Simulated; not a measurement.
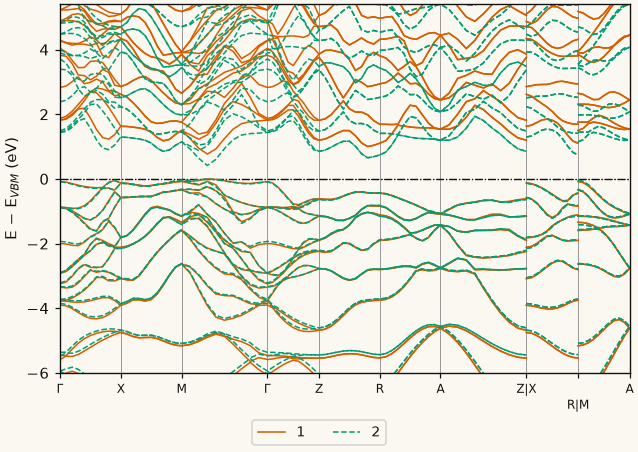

Band structures of Ge, space group P4_32_12 (No. 96), 12 atoms in the cell (a = 5.930 Å, c = 6.980 Å (tetragonal axes)), by two methods on the same cell. Each is counted from its own valence-band top.

Which curve is which? The methods: r2SCAN, PBEsol.

Answer. 1 is r2SCAN; 2 is PBEsol. r2SCAN gives a gap of 0.77 eV along the path and PBEsol gives a gap of 0.41 eV along the path.

Settings. r2SCAN: built-in PAW, no spin polarisation, no spin-orbit coupling, 5×5×4 k mesh, 500 eV cutoff, Fermi-Dirac smearing of 0.05 eV. PBEsol: built-in PAW, no spin polarisation, no spin-orbit coupling, 5×5×4 k mesh, 420 eV cutoff, Fermi-Dirac smearing of 0.05 eV.

Spin-orbit coupling is left out, which matters for Ge. The PAW data sets were made with another functional. LDA, GGA and most meta-GGA functionals understate gaps. This isn't the form of Ge at room conditions, which is diamond.

Wall-clock times with 12 atoms in the input: PBEsol band structure, 54 s on 4 threads of Intel Xeon Platinum 8375C (Ice Lake); r2SCAN band structure, 63 s on 4 threads of AMD EPYC 7R13 (Zen 3). Each time covers all that its run computed. The hosts were shared, and the program was a development build.
